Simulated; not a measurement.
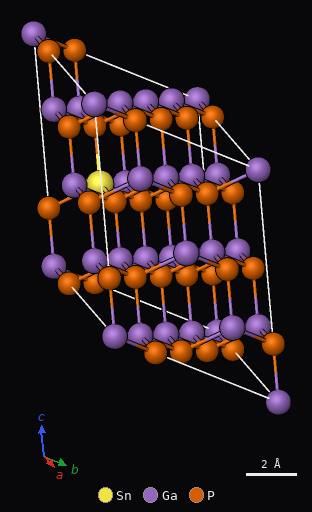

This is the input geometry for a relaxation of a defect cell of composition Ga₁₅SnP₁₆. The picture is a ball-and-stick view of the cell of the calculation, seen slightly off an axis.

Computed with DFT PBEsol, scalar-relativistic, plane waves, PAW.

Input
```yaml
crystal:
  lattice:
    - [-5.4384489043, 5.4384489043, -5.4384489043]
    - [-5.4384489043, -5.4384489043, 5.4384489043]
    - [5.4384489043, 5.4384489043, 5.4384489043]
  atoms:
    - { symbol: Sn, position: [0.25, 0.25, 0.5], spin: 0.2 }
    - { symbol: Ga, position: [0.0, 0.5, 0.5] }
    - { symbol: Ga, position: [0.0, 0.25, 0.75] }
    - { symbol: Ga, position: [0.75, 0.75, 0.5] }
    - { symbol: Ga, position: [0.75, 0.5, 0.75] }
    - { symbol: Ga, position: [0.75, 0.25, 0.0] }
    - { symbol: Ga, position: [0.5, 0.0, 0.5] }
    - { symbol: Ga, position: [0.5, 0.75, 0.75] }
    - { symbol: Ga, position: [0.5, 0.5, 0.0] }
    - { symbol: Ga, position: [0.5, 0.25, 0.25] }
    - { symbol: Ga, position: [0.25, 0.0, 0.75] }
    - { symbol: Ga, position: [0.25, 0.75, 0.0] }
    - { symbol: Ga, position: [0.25, 0.5, 0.25] }
    - { symbol: Ga, position: [0.0, 0.0, 0.0] }
    - { symbol: Ga, position: [0.0, 0.75, 0.25] }
    - { symbol: Ga, position: [0.75, 0.0, 0.25] }
    - { symbol: P, position: [0.0, 0.0, 0.25], spin: 0.2 }
    - { symbol: P, position: [0.75, 0.25, 0.25] }
    - { symbol: P, position: [0.75, 0.0, 0.5] }
    - { symbol: P, position: [0.5, 0.5, 0.25] }
    - { symbol: P, position: [0.5, 0.25, 0.5], spin: 0.2 }
    - { symbol: P, position: [0.5, 0.0, 0.75] }
    - { symbol: P, position: [0.25, 0.75, 0.25] }
    - { symbol: P, position: [0.25, 0.5, 0.5], spin: 0.2 }
    - { symbol: P, position: [0.25, 0.25, 0.75], spin: 0.2 }
    - { symbol: P, position: [0.25, 0.0, 0.0] }
    - { symbol: P, position: [0.0, 0.75, 0.5] }
    - { symbol: P, position: [0.0, 0.5, 0.75] }
    - { symbol: P, position: [0.0, 0.25, 0.0] }
    - { symbol: P, position: [0.75, 0.75, 0.75] }
    - { symbol: P, position: [0.75, 0.5, 0.0] }
    - { symbol: P, position: [0.5, 0.75, 0.0] }
  host:
    lattice:
      - [0.0, 2.7192244521, 2.7192244521]
      - [2.7192244521, 0.0, 2.7192244521]
      - [2.7192244521, 2.7192244521, 0.0]
    atoms:
      - { symbol: Ga, position: [0.0, 0.0, 0.0] }
      - { symbol: P, position: [0.25, 0.25, 0.25] }
basis:
  ecutwfc: 420
  xc_grid: 2
kpoints:
  mp_grid: { grid: [2, 2, 2], shift: [0.5, 0.5, 0.5] }
hamiltonian:
  xc: pbesol
scf:
  occupations: { method: gaussian, width: 0.02 }
  lower_state_search: "off"
output:
  forces: true
  stress: false
  eigenvalues: true
  populations: true
  charged_corrections:
    defect_position: [0.25, 0.25, 0.5]
    epsilon: [[12.621, 0.0, 0.0], [0.0, 12.621, 0.0], [0.0, 0.0, 12.621]]
  write_density: true
  write_potential: true
  elf: true
  volumetric_format: npy
magnetization:
  spin_polarized: true
relax:
  adjacent_minimum: "off"
  f_tol: 0.03
  max_steps: 40
```

Run as
```bash
dft run input.yaml --threads 8 --pin off --max-ram 16384MiB --backend cpu --events-out ev --progress --plain --runs-dir out
```

Q: What does the optimiser find from here?

A: After 2 accepted moves (3 points after the start) the energy has fallen by 0.553 eV per cell of the calculation. Largest force component: 1.1 eV/Å at the start, 0.016 eV/Å at the end. 1 step only repeated the SCF at the same geometry. The largest moves, 0.14 Å, are those of P17, P21, P24 and P25. P17 goes along [−1 −1 −1]. Largest moves by element: P 0.14 Å, Ga 0.05 Å. Sn stays in place. The lattice vectors keep their values. Some distances before and after: Sn1–P17 2.355 → 2.498 Å, Ga10–P18 2.355 → 2.341 Å, Ga10–P20 2.355 → 2.345 Å. Bond angles that change, for instance: P17–Ga15–P31 109.5° → 105.6°, Sn1–P17–Ga14 109.5° → 106.4°, Ga14–P17–Ga15 109.5° → 112.4°.

History of the run:

| step | E − E(0), meV/atom | largest force component, eV/Å | note |
| --- | --- | --- | --- |
| 0 | 0.00 | 1.0870 |  |
| 1 | -17.19 | 0.0400 |  |
| 2 | -17.19 | 0.0398 | same geometry, SCF repeated |
| 3 | -17.27 | 0.0157 |  |

The end point in the same view:

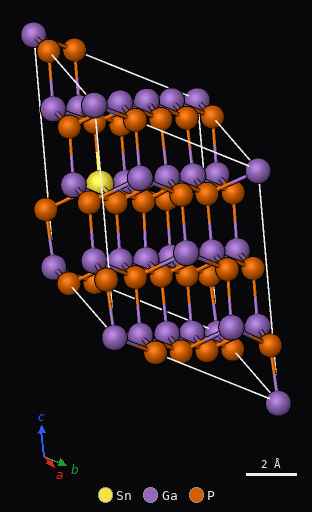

The PBEsol relaxation behind this (32 atoms in its input) took 81 s (wall time) on 8 threads of Arm Neoverse V1, with a peak memory of 2.4 GiB. The machine was shared, so the time is rough. The program was a development build.
